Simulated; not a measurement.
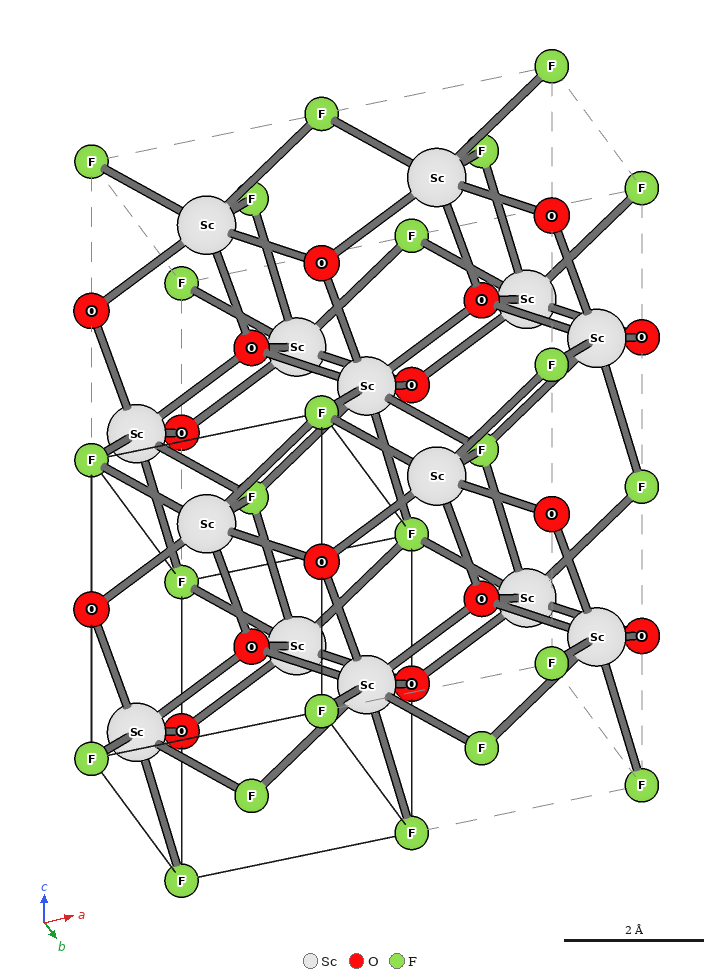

This ball-and-stick model is shown from a general direction. The simulation cell (solid box) is repeated to 2×1×2 cells.

The run was set up as follows:
```yaml
crystal:
  lattice:
    - [3.577565256, 0.0, 0.0]
    - [0.0, 3.577565256, 0.0]
    - [0.0, 0.0, 5.0946058735]
  atoms:
    - { symbol: Sc, position: [0.5, 0.0, 0.7072305281] }
    - { symbol: Sc, position: [0.0, 0.5, 0.2927694719] }
    - { symbol: O, position: [0.0, 0.0, 0.5] }
    - { symbol: O, position: [0.5, 0.5, 0.5] }
    - { symbol: F, position: [0.5, 0.5, 0.0] }
    - { symbol: F, position: [0.0, 0.0, 0.0] }
kpoints:
  mp_grid: { grid: [6, 6, 4] }
hamiltonian:
  xc: pbesol
scf:
  occupations: { method: fixed }
phonons:
  method: dfpt
  dielectric: true
  qpoints: [[0, 0, 0]]
  rigid_motions: translations
```
Run as:
```sh
dft run input.yaml --threads 4 --pin off --max-ram 5529MiB --backend cpu --events-out ev --progress --plain --runs-dir out
```

Level of theory and settings: DFT, PBEsol, plane waves, PAW, wavefunction cutoff 420 eV, a 6×6×4 sampling of the Brillouin zone, no spin polarisation.

Does it come out as a metal, or with a gap?

Answer. An insulator at this level, with a gap of 4.44 eV, indirect; the smallest direct gap is 4.57 eV.

What is the optical dielectric constant?

Answer. ε∞ averages 4.0.

Starting structure: a structure listed in the Materials Project. Earlier steps of the study may have refined or changed the cell and positions. A calculation with the program used it as input.

Cost: the PBEsol phonon run behind this took 68 s of wall time on 4 threads of Arm Neoverse N1, with a peak memory of 0.8 GiB. The host was shared, so the time is rough. The program was a development build.
